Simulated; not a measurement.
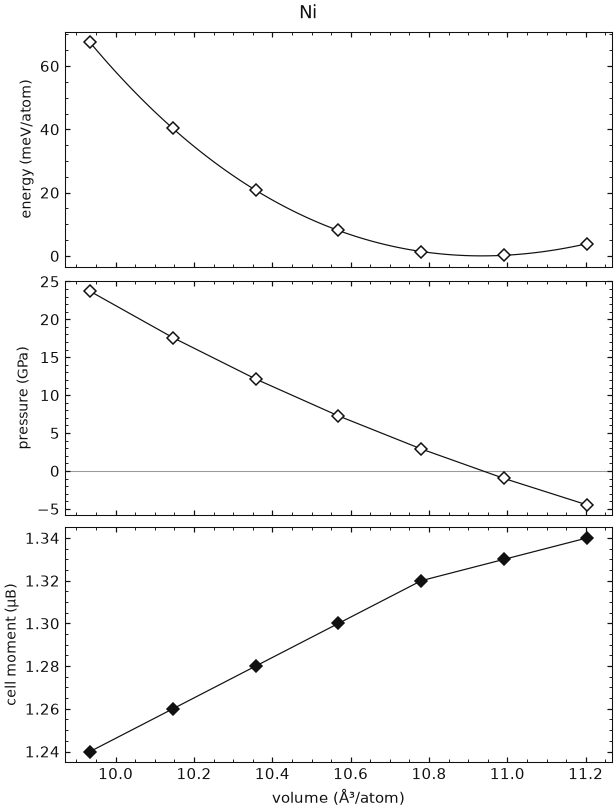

**Figure.** Energy, pressure and cell moment against volume for Ni, space group P6_3/mmc (No. 194).

A third-order Birch–Murnaghan fit gives V0 = 10.94 Å³/atom, B0 = 196 GPa and B′ = 4.8. The energy is 67.48 meV/atom at volume 9.93 Å³/atom and 3.82 meV/atom at 11.20 Å³/atom; the lowest computed point is at volume 10.99 Å³/atom (0.18 meV/atom), in a single well. The pressure falls from 23.70 GPa at volume 9.93 Å³/atom to −4.47 GPa at 11.20 Å³/atom, and changes sign near 10.94 Å³/atom. The cell moment rises from 1.24 μB at volume 9.93 Å³/atom to 1.34 μB at 11.20 Å³/atom.

Computed with an electronic-structure code: all-electron LAPW DFT, collinear spins; energies at scaled volumes of the given cell, shape and fractions fixed, counted from the fit's minimum, third-order Birch-Murnaghan fit. Level: PBE, collinear spin.

| setting | value |
| --- | --- |
| k mesh | 12×12×7 |
| occupations | Fermi–Dirac |
| smearing width | 0.05 eV |
| potentials | all electron LAPW, scalar relativistic |
| program settings | basis error eV/atom 0.0005 |

Cell as given: a = 2.448 Å, b = 2.448 Å, c = 4.073 Å, α = 90.00°, β = 90.00°, γ = 120.00°; 2 atoms.

Keep in mind: the atomic fractions, and in a volume scan the shape, are frozen while scaling, which makes layered, chain and framework solids too stiff.

Run time: the PBE equation of state behind this (2 atoms in its input) took 3 min on 2 threads of Arm Neoverse V1. The host was shared, and the program was a development build.
